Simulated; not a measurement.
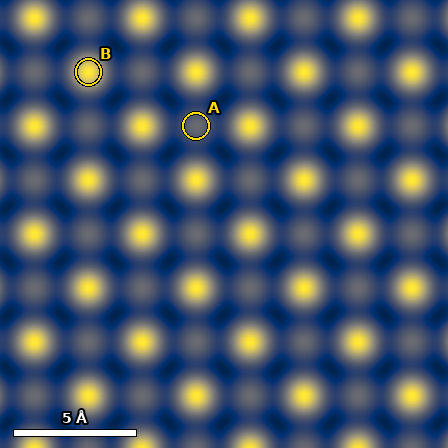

HAADF-like image of NaZnSb (P4/nmm, No. 129) along [001]. Simulated incoherent Z contrast: every atom adds Z^1.8 spread by a probe of 1.30 Å full width; channelling and multiple scattering are left out. The probe carries 15 % of its weight in a tail 2.5 times as wide. The display is stretched by a gamma of 0.8; percentages refer to the linear signal. Atomic positions: coordinates from a relaxation with DFT, PAW plane waves, pbe.

```
Zn Na Sb
1.0
     4.43938    0.00000    0.00000
     0.00000    4.43938    0.00000
     0.00000    0.00000    7.48895
Zn Na Sb
2 2 2
Cartesian
  0.0000 0.0000 3.7445
  2.2197 2.2197 3.7445
  2.2197 0.0000 1.1688
  0.0000 2.2197 6.3202
  2.2197 0.0000 5.4230
  0.0000 2.2197 2.0660
```

Name the elements in each circled column.

A: Zn (1 Zn per 7.49 Å along the beam; about 35 % of the brightest peak). B: Sb + Na (1 Na and 1 Sb per 7.49 Å along the beam; the brightest kind). Brightness is counted from the darkest point of the image.

The run behind this (6 atoms in its input) took 53 s on 2 threads of Arm Neoverse V2. Launch command: `dft run input.yaml --threads 2 --pin off --max-ram 3584MiB --backend cpu --events-out ev --progress --plain --runs-dir out`. The host was shared with other jobs. The program was a development build.
